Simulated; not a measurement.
**Two runs on YGa7N8**

System: YGa7N8 (defect cell, 16 atoms in the cell, total charge +1).
Method of run A: DFT PBE, scalar-relativistic, plane waves, PAW, spin-polarised.

The structure derives from a Materials Project entry. Text and figures count atoms from 1; the logs count them from 0 in places.

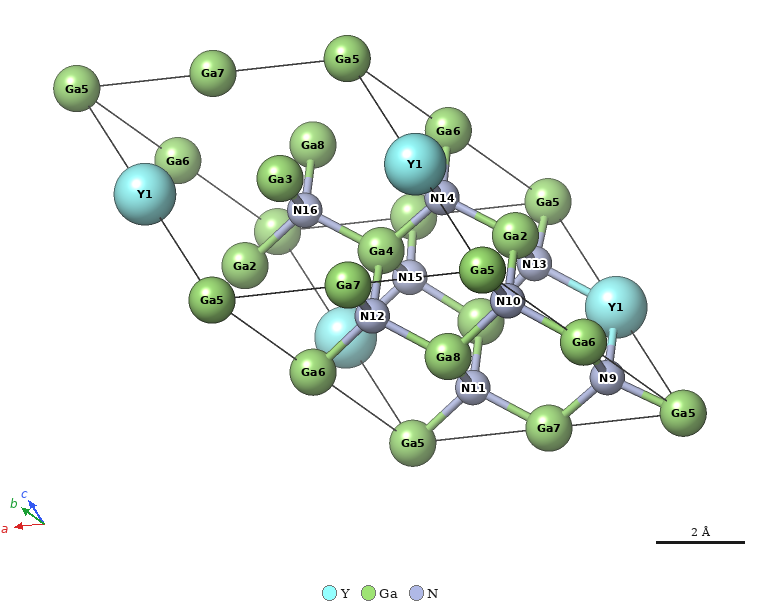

The starting structure (ball-and-stick view of the cell of the calculation, seen at an oblique angle; atoms are numbered from 1 in the order of the input). Near neighbours in the crystal (not all of them lie inside the picture): Y has 4 N at 2.12 Å; Ga has 4 N at 1.91 to 1.98 Å; N has 3 Ga at 1.91 Å and 1 Y at 2.12 Å; N has 4 Ga at 1.97 to 1.98 Å.

Input file, run A:
```yaml
crystal:
  lattice:
    - [0.0, 4.5484769843, -4.5484769843]
    - [4.5484769843, 4.5484769843, 0.0]
    - [4.5484769843, 0.0, -4.5484769843]
  atoms:
    - { symbol: "Y", position: [0.0, 0.0, 0.5], spin: 0.2 }
    - { symbol: Ga, position: [0.0017107504, 0.4982892496, 0.5017107504] }
    - { symbol: Ga, position: [0.4982892496, 0.0017107504, 0.5017107504] }
    - { symbol: Ga, position: [0.4982892496, 0.4982892496, 0.5017107504] }
    - { symbol: Ga, position: [0.0017107504, 0.0017107504, 0.9982892496] }
    - { symbol: Ga, position: [0.0017107504, 0.4982892496, 0.9982892496] }
    - { symbol: Ga, position: [0.4982892496, 0.0017107504, 0.9982892496] }
    - { symbol: Ga, position: [0.5, 0.5, 1.0] }
    - { symbol: "N", position: [0.1347189891, 0.1347189891, 0.0958430327], spin: 0.2 }
    - { symbol: "N", position: [0.1243966789, 0.625201107, 0.125201107] }
    - { symbol: "N", position: [0.625201107, 0.1243966789, 0.125201107] }
    - { symbol: "N", position: [0.625201107, 0.625201107, 0.125201107] }
    - { symbol: "N", position: [0.1347189891, 0.1347189891, 0.6347189891], spin: 0.2 }
    - { symbol: "N", position: [0.1347189891, 0.5958430327, 0.6347189891], spin: 0.2 }
    - { symbol: "N", position: [0.5958430327, 0.1347189891, 0.6347189891], spin: 0.2 }
    - { symbol: "N", position: [0.625201107, 0.625201107, 0.6243966789] }
  host:
    lattice:
      - [0.0, 2.2742384922, 2.2742384922]
      - [2.2742384922, 0.0, 2.2742384922]
      - [2.2742384922, 2.2742384922, 0.0]
    atoms:
      - { symbol: Ga, position: [0.0, 0.0, 0.0] }
      - { symbol: "N", position: [0.75, 0.75, 0.75] }
total_charge: 1
basis:
  ecutwfc: 420
  xc_grid: 2
kpoints:
  mp_grid: { grid: [4, 4, 4], shift: [0.0, 0.0, 0.0] }
hamiltonian:
  xc: pbe
scf:
  occupations: { method: gaussian, width: 0.01 }
output:
  forces: true
  stress: false
  eigenvalues: true
  populations: true
  charged_corrections:
    defect_position: [0.0, 0.0, 0.5]
    epsilon: [[10.9988, 0.0, 0.0], [0.0, 10.9988, 0.0], [0.0, 0.0, 10.9988]]
  write_density: true
  write_potential: true
  elf: true
  volumetric_format: npy
magnetization:
  spin_polarized: true
relax:
  adjacent_minimum: "off"
  f_tol: 0.025
  max_steps: 45
```

Launched with:
```bash
dft run input.yaml --threads 4 --pin off --max-ram 8192MiB --backend cpu --events-out ev --progress --plain --runs-dir out
```

Hardware: 4 threads of Arm Neoverse V1, 24 GiB of memory available, shared host.

Output, shortened to warnings, some set-up lines, iterations and results (run A):
```
Basis set: ecut = 420 eV, 3695 PW (Γ), exchange–correlation on 90×90×90 points (8 copies of the dense FFT grid, shifted against one another)
Symmetry: 24 space group operations
k-points: 8 of 64 (time reversal used)
Initial density: superposition of atomic densities (chi_scale 0.1, normalization cell, long waves kept (reshape's long-wave potential 0.02 eV rms))
[...]
SCF iter   1: F=—  HF=-33406.409985 eV  |F-HF|=—  |Δ(HF+E_count)|=         —  Δρ=5.22e-2 (↑5.22e-2 ↓5.02e-2)  dr2=1.82e1  dr2_m=4.98e-2  M=0.993 μB ∫|m|=1.005 μB  β_m=0.30  …
SCF iter   2: F=—  HF=-33410.209762 eV  |F-HF|=—  |Δ(HF+E_count)|=    3.80e0  Δρ=3.29e-2 (↑3.29e-2 ↓3.09e-2)  dr2=6.73e0  dr2_m=2.23e-2  M=1.000 μB ∫|m|=1.018 μB  β_m=0.49  …
SCF iter   3: F=—  HF=-33417.818283 eV  |F-HF|=—  |Δ(HF+E_count)|=    7.61e0  Δρ=1.57e-2 (↑1.18e-2 ↓1.57e-2)  dr2=1.95e0  dr2_m=2.57e-2  M=0.906 μB ∫|m|=0.971 μB  β_m=0.75  …
SCF iter   4: F=—  HF=-33418.689821 eV  |F-HF|=—  |Δ(HF+E_count)|=   8.72e-1  Δρ=8.61e-3 (↑6.02e-3 ↓8.61e-3)  dr2=3.20e-1  dr2_m=9.16e-3  M=0.944 μB ∫|m|=1.018 μB  β_m=0.75  …
SCF iter   5: F=—  HF=-33418.816729 eV  |F-HF|=—  |Δ(HF+E_count)|=   1.27e-1  Δρ=1.99e-3 (↑1.90e-3 ↓1.99e-3)  dr2=2.84e-2  dr2_m=7.63e-4  M=0.998 μB ∫|m|=1.071 μB  β_m=0.77  …
[... 34 lines ...]
SCF iter   6: F=—  HF=-33418.872952 eV  |F-HF|=—  |Δ(HF+E_count)|=   4.60e-8  Δρ=1.04e-5 (↑7.94e-6 ↓1.04e-5)  dr2=1.98e-7  dr2_m=8.77e-8  M=1.000 μB ∫|m|=1.081 μB  β_m=0.72  …
SCF iter   7: F=—  HF=-33418.872952 eV  |F-HF|=—  |Δ(HF+E_count)|=   7.43e-8  Δρ=3.67e-6 (↑3.07e-6 ↓3.67e-6)  dr2=1.02e-7  dr2_m=4.40e-9  M=1.000 μB ∫|m|=1.081 μB  β_m=0.85  …
SCF iter   8: F=-33418.872952 eV  HF=-33418.872952 eV  |F-HF|=1.51e-9  |Δ(HF+E_count)|=   1.80e-8  Δρ=9.94e-7 (↑9.94e-7 ↓7.11e-7)  dr2=5.42e-9  dr2_m=1.94e-10  M=1.000 μB …
SCF 4 converged in 8 iterations: F = -33418.872952 eV  dr2 = 5.42e-9
relax step   4: F+E_penalty+E_count = -33418.87295203 eV  Δ(F+E_penalty+E_count) = -1.242e-2 eV  max|allowed force component| = 9.363e-3 eV/Å  Δτ_max = 0.0135 Å  (8 SCF …
SCF converged after 8 iterations
Magnetization: 1.0000 μB (71.0000 up, 70.0000 down)
Absolute magnetization: 1.0829 μB (∫|ρ↑−ρ↓|, with the PAW one-centre terms)
Spin contamination: 0.0023 ħ² per cell (⟨S²⟩ above its minimum at these occupations)
Per-site moments (μB) at R_I (Å): [(0.04046118890350896, 0.8840545515367922), (0.0028253162584021734, 0.7939830252719635), (0.00282531625840194, 0.7939830252719635), (0.0028253162584020194, 0.7939830252719634), (0.002825316258402019, 0.7939830252719636), (0.0028253162584021426, 0.7939830252719633), …
Free energy (F): -33418.872952 eV
Harris-Foulkes:  -33418.872952 eV  (|F-HF|=1.51e-9)
Internal energy: -33418.871927 eV  (E = F + TS)
E sigma→0 (E₀):  -33418.872440 eV
Entropy (-TS):   -0.001025 eV (-0.064 meV/atom)
Fermi energy:    9.768709 eV
--- Per-component energies (eV) ---
  E_band       = -75.312024
  E_kinetic    = 2162.109123
  E_local      = -14508.139966  (includes V_loc(G=0)·N_el)
  E_nonlocal   = 3415.109863
  E_hartree    = 6597.441639
  E_xc         = -1129.037826
  E_vxc        = -1206.793375  (∫ρ·V_xc dr)
  E_paw        = -17793.854315  (= ΣΔE_a)
  E_vpaw       = -3132.478537  (= ΣTr[D̂ρ^β])
  E_aug_tail   = 0.000215  (compensation charges beyond the density's cutoff)
  E_ewald      = -12162.500661
  E_smearing   = -0.001025  (= −TS)
  E_closure    = -0.000000  (closes the sum)
  E_deformation_potential = 18.691102  (in the stress; not in F)
  Σ components = -33418.872952   (vs F -33418.872952, Δ=0.00e0)
--- Forces (eV/Å), atoms counted from 1 ---
  atom   1  Y      0.00000000     0.00000000     0.00000000
  atom   2  Ga     0.00000000     0.00000000     0.00794812
  atom   3  Ga    -0.00794812     0.00000000    -0.00000000
  atom   4  Ga     0.00000000     0.00794812    -0.00000000
  atom   5  Ga     0.00000000    -0.00794812     0.00000000
  atom   6  Ga     0.00794812     0.00000000     0.00000000
  atom   7  Ga     0.00000000     0.00000000    -0.00794812
  atom   8  Ga     0.00000000     0.00000000     0.00000000
  atom   9  N     -0.00052753     0.00052753     0.00052753
  atom  10  N      0.00936327    -0.00936327     0.00936327
  atom  11  N     -0.00936327    -0.00936327    -0.00936327
  atom  12  N      0.00936327     0.00936327    -0.00936327
  atom  13  N      0.00052753     0.00052753    -0.00052753
[...]
```

The input of run B differs as follows (lines with − go, lines with + come):
```diff
-total_charge: 1
+total_charge: -1
```

Predict how the results change.

The total energies belong to different systems, so their difference says nothing on which is more stable or more accurate. The net moment of the cell goes from 1.00 to 0.12 μB. A charged cell is computed with a uniform neutralising background, so its energy and pressure depend on the cell and aren't those of a real crystal. The SCF takes 22 iterations over all geometry steps against 36. On the same kind of shared host run B took about 0.64 times as long.

Output, shortened to warnings, some set-up lines, iterations and results (run B):
```
Basis set: ecut = 420 eV, 3695 PW (Γ), exchange–correlation on 90×90×90 points (8 copies of the dense FFT grid, shifted against one another)
Symmetry: 24 space group operations
k-points: 8 of 64 (time reversal used)
Initial density: superposition of atomic densities (chi_scale 0.1, normalization cell, long waves kept (reshape's long-wave potential 0.02 eV rms))
[...]
SCF iter   1: F=—  HF=-33378.596388 eV  |F-HF|=—  |Δ(HF+E_count)|=         —  Δρ=4.07e-2 (↑3.70e-2 ↓4.07e-2)  dr2=1.74e1  dr2_m=6.55e-2  M=0.063 μB ∫|m|=0.168 μB  β_m=0.30  …
SCF iter   2: F=—  HF=-33384.959094 eV  |F-HF|=—  |Δ(HF+E_count)|=    6.36e0  Δρ=2.72e-2 (↑2.30e-2 ↓2.72e-2)  dr2=6.78e0  dr2_m=3.61e-2  M=0.062 μB ∫|m|=0.132 μB  β_m=0.49  …
SCF iter   3: F=—  HF=-33394.759521 eV  |F-HF|=—  |Δ(HF+E_count)|=    9.80e0  Δρ=1.20e-2 (↑1.03e-2 ↓1.20e-2)  dr2=1.30e0  dr2_m=4.11e-3  M=0.229 μB ∫|m|=0.235 μB  β_m=0.66  …
SCF iter   4: F=—  HF=-33395.778673 eV  |F-HF|=—  |Δ(HF+E_count)|=    1.02e0  Δρ=4.85e-3 (↑4.85e-3 ↓4.43e-3)  dr2=1.43e-1  dr2_m=3.21e-4  M=0.159 μB ∫|m|=0.167 μB  β_m=0.75  …
SCF iter   5: F=—  HF=-33395.837037 eV  |F-HF|=—  |Δ(HF+E_count)|=         —  Δρ=1.78e-3 (↑1.78e-3 ↓1.78e-3)  dr2=1.93e-2  dr2_m=7.10e-5  M=0.134 μB ∫|m|=0.139 μB  β_m=0.75  …
[... 18 lines ...]
SCF iter   5: F=—  HF=-33395.835260 eV  |F-HF|=—  |Δ(HF+E_count)|=   1.46e-6  Δρ=5.22e-6 (↑5.20e-6 ↓5.22e-6)  dr2=2.39e-7  dr2_m=8.31e-11  M=0.125 μB ∫|m|=0.129 μB  β_m=0.68  …
SCF iter   6: F=—  HF=-33395.835260 eV  |F-HF|=—  |Δ(HF+E_count)|=   2.33e-7  Δρ=2.14e-6 (↑2.14e-6 ↓2.12e-6)  dr2=5.39e-8  dr2_m=1.88e-11  M=0.125 μB ∫|m|=0.129 μB  β_m=0.84  …
SCF iter   7: F=-33395.835260 eV  HF=-33395.835260 eV  |F-HF|=3.56e-9  |Δ(HF+E_count)|=   2.72e-8  Δρ=1.01e-6 (↑9.86e-7 ↓1.01e-6)  dr2=7.02e-9  dr2_m=4.77e-13  M=0.125 μB …
SCF 3 converged in 7 iterations: F = -33395.835260 eV  dr2 = 7.02e-9
relax step   3: F+E_penalty+E_count = -33395.83525994 eV  Δ(F+E_penalty+E_count) = -9.964e-4 eV  max|allowed force component| = 5.207e-3 eV/Å  Δτ_max = 0.0030 Å  (7 SCF …
SCF converged after 7 iterations
Magnetization: 0.1247 μB (71.5624 up, 71.4376 down)
Absolute magnetization: 0.1257 μB (∫|ρ↑−ρ↓|, with the PAW one-centre terms)
Spin contamination: 0.0000 ħ² per cell (⟨S²⟩ above its minimum at these occupations)
Per-site moments (μB) at R_I (Å): [(0.0014461927464398487, 0.877355570567154), (0.001225031156594241, 0.7914923967199898), (0.0012250311565944671, 0.7914923967199897), (0.0012250311565942295, 0.7914923967199897), (0.001225031156594222, 0.7914923967199896), (0.0012250311565942943, …
Free energy (F): -33395.835260 eV
Harris-Foulkes:  -33395.835260 eV  (|F-HF|=3.56e-9)
Internal energy: -33395.834774 eV  (E = F + TS)
E sigma→0 (E₀):  -33395.835017 eV
Entropy (-TS):   -0.000486 eV (-0.030 meV/atom)
Fermi energy:    13.590485 eV
--- Per-component energies (eV) ---
  E_band       = -56.158208
  E_kinetic    = 2200.885915
  E_local      = -14508.080249  (includes V_loc(G=0)·N_el)
  E_nonlocal   = 3420.341550
  E_hartree    = 6599.129281
  E_xc         = -1153.377600
  E_vxc        = -1238.423372  (∫ρ·V_xc dr)
  E_paw        = -17792.974791  (= ΣΔE_a)
  E_vpaw       = -3129.142869  (= ΣTr[D̂ρ^β])
  E_aug_tail   = 0.000187  (compensation charges beyond the density's cutoff)
  E_ewald      = -12161.759068
  E_smearing   = -0.000486  (= −TS)
  E_closure    = -0.000000  (closes the sum)
  E_deformation_potential = -18.691102  (in the stress; not in F)
  Σ components = -33395.835260   (vs F -33395.835260, Δ=0.00e0)
--- Forces (eV/Å), atoms counted from 1 ---
  atom   1  Y      0.00000000     0.00000000     0.00000000
  atom   2  Ga     0.00000000     0.00000000    -0.00520697
  atom   3  Ga     0.00520697     0.00000000    -0.00000000
  atom   4  Ga     0.00000000    -0.00520697     0.00000000
  atom   5  Ga     0.00000000     0.00520697    -0.00000000
  atom   6  Ga    -0.00520697    -0.00000000    -0.00000000
  atom   7  Ga     0.00000000     0.00000000     0.00520697
  atom   8  Ga     0.00000000     0.00000000     0.00000000
  atom   9  N     -0.00368109     0.00368109     0.00368109
  atom  10  N     -0.00199999     0.00199999    -0.00199999
  atom  11  N      0.00199999     0.00199999     0.00199999
  atom  12  N     -0.00199999    -0.00199999     0.00199999
[...]
```

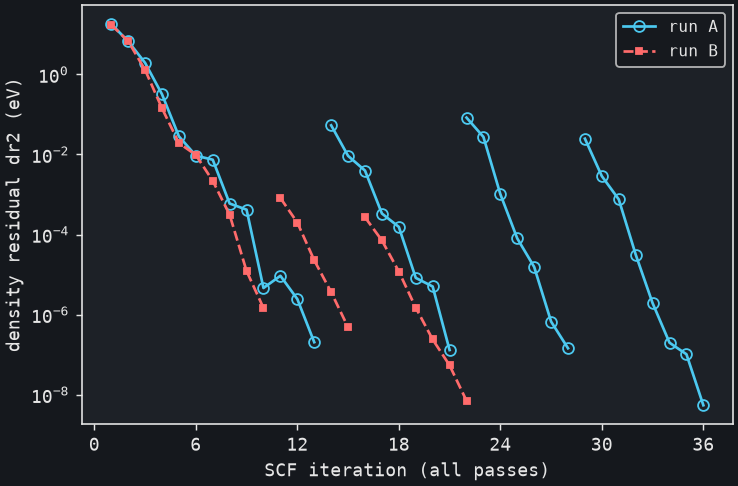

Convergence of the two runs: density residual dr2 against the SCF iteration. A break in a curve parts two SCF passes. Run A takes 36 iterations in all, and run B takes 22.

The two runs side by side:

| quantity | run A | run B |
| --- | --- | --- |
| outcome | converged | converged |
| free energy per atom (eV) | −2088.6796 | −2087.2397 |
| gap on the mesh (eV) | 0.00 | 0.00 |
| net moment of the cell (μB) | 1.00 | 0.12 |
| absolute moment of the cell (μB) | 1.08 | 0.13 |
| largest force (eV/Å) | 0.016 | 0.006 |
| SCF iterations | 36 | 22 |
| irreducible k-points | 8 | 8 |
| wall time (shared host) | 46 s | 30 s |
